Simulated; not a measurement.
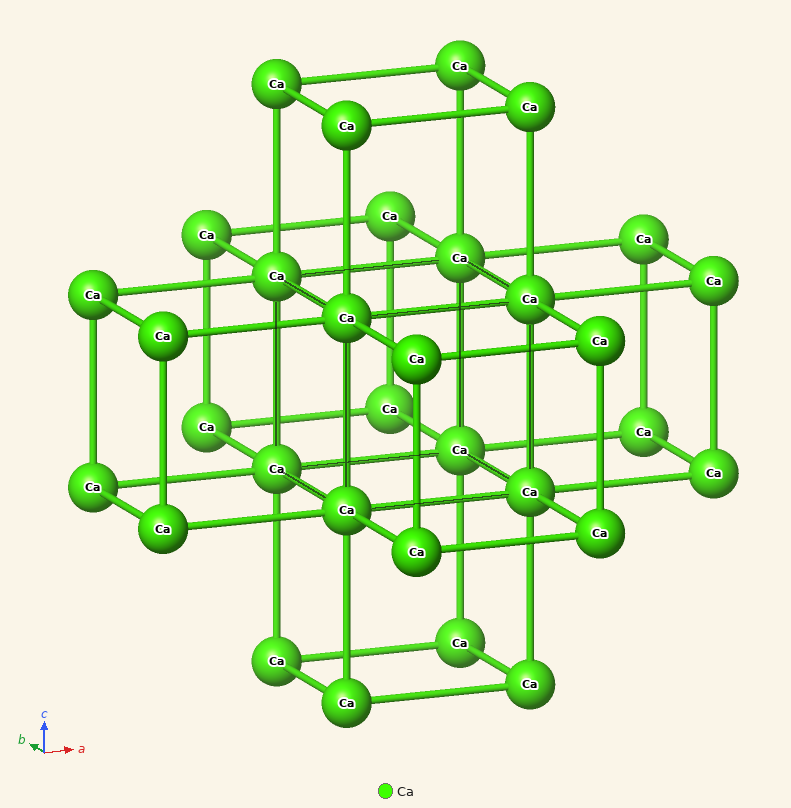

Structure drawing (ball-and-stick), viewed slightly off an axis. The parallelepiped is the simulation cell. Outside the box, the atoms bonded to those within are drawn.

Input deck:
```yaml
crystal:
  lattice:
    - [3.48865634, 0.0, 0.0]
    - [0.0, 3.2270071145, 0.0]
    - [0.0, 0.0, 3.48865634]
  atoms:
    - { symbol: Ca, position: [0.0, 0.0, 0.0] }
basis:
  ecutwfc: 420
kpoints:
  mp_grid: { grid: [14, 14, 14] }
hamiltonian:
  xc: pbe
scf:
  occupations: { method: gaussian, width: 0.15 }
output:
  forces: true
  stress: true
  eigenvalues: true
```

Calculation details: unnamed code, DFT PBE, scalar-relativistic, plane waves, PAW; plane waves up to 420 eV, 14×14×14 k-points, Gaussian smearing of 0.15 eV, no spin polarisation.

Predict the gap.

No gap: in this calculation bands cross the Fermi level.

Which way would the volume go on relaxing?

The computed pressure is 1.5 GPa (compressed: it would expand). The stress isn't hydrostatic: its largest component is 5.5 GPa in size.

The model was built from a structure listed in the Materials Project. The cell was then strained or its atoms displaced on purpose. It was run through an electronic-structure code as a DFT input.

Timing: the PBE single point behind this took 5.2 s of wall time on one thread (processor not recorded). The program was a development build.
